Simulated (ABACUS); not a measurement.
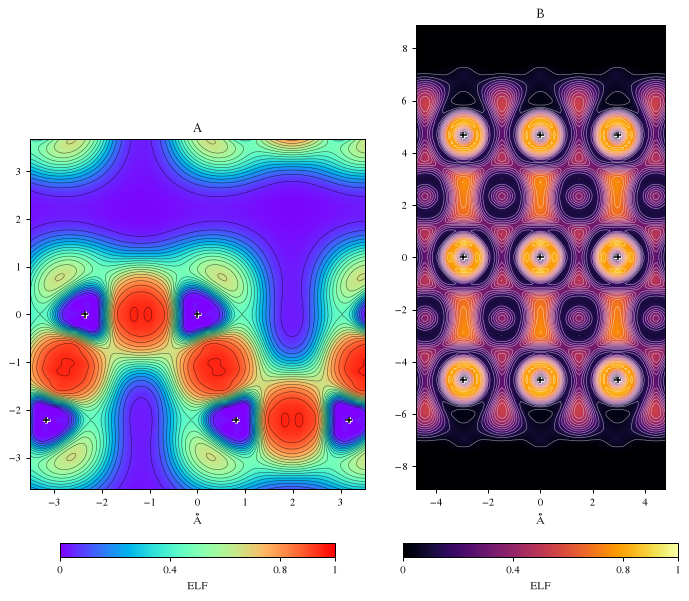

The ELF of 2 systems, each on a plane through atoms (crosses mark nuclei in the plane).

Method: Kohn-Sham DFT of a periodic cell, PBE, SG15 ONCV 1.2 PBE (ABACUS).

System 1: Ti (slab), the (11̄0) plane of the calculation cell, a cut from vacuum to vacuum. Not relaxed (largest force 0.6 eV/Å).

```cif
data_structure
_symmetry_space_group_name_H-M 'P 1'
_symmetry_Int_Tables_number 1
_cell_length_a 2.9500
_cell_length_b 2.9500
_cell_length_c 24.3720
_cell_angle_alpha 90.000
_cell_angle_beta 90.000
_cell_angle_gamma 120.000
_cell_volume 183.68
loop_
_atom_site_label
_atom_site_type_symbol
_atom_site_fract_x
_atom_site_fract_y
_atom_site_fract_z
_atom_site_occupancy
Ti1 Ti 0.33333 0.66667 0.30773 1
Ti2 Ti 0.66667 0.33333 0.40387 1
Ti3 Ti 0.33333 0.66667 0.50000 1
Ti4 Ti 0.66667 0.33333 0.59613 1
Ti5 Ti 0.33333 0.66667 0.69227 1
```

System 2: Si, the (110) plane of the conventional cell. Space group P6₃/mmc; a cell that goes back to a database of computed crystals (as listed there, or changed since), not necessarily the ambient phase.

```
Si
1.0
     3.83132    0.00000    0.00000
    -1.91566    3.31802    0.00000
     0.00000    0.00000    6.33262
Si
4
Direct
  0.66667 0.33333 0.93699
  0.33333 0.66667 0.06301
  0.33333 0.66667 0.43699
  0.66667 0.33333 0.56301
```

> Match each panel to its system.

Panel A is system 2, Si: the plane holds Si. Si–Si (2.35 Å): the ELF peaks at about 0.95 between the atoms (a covalent bond). Panel B is system 1, Ti: the plane holds Ti. Ti–Ti (2.95 Å): the ELF is about 0.30 at the midpoint; no localised pair shows between them.

Timing: of two timed runs behind this (PBE single point; inputs of 4 to 5 atoms), the shorter took 3.6 s of wall time and the longer 82 s, on 4 MPI ranks of AMD EPYC 7R43 (Zen 3) or Intel Xeon Platinum 8488C (Sapphire Rapids). Launch command of the longer: `OMP_NUM_THREADS=1 mpirun -np 4 abacus > log`. The hosts were shared, so the times are rough.
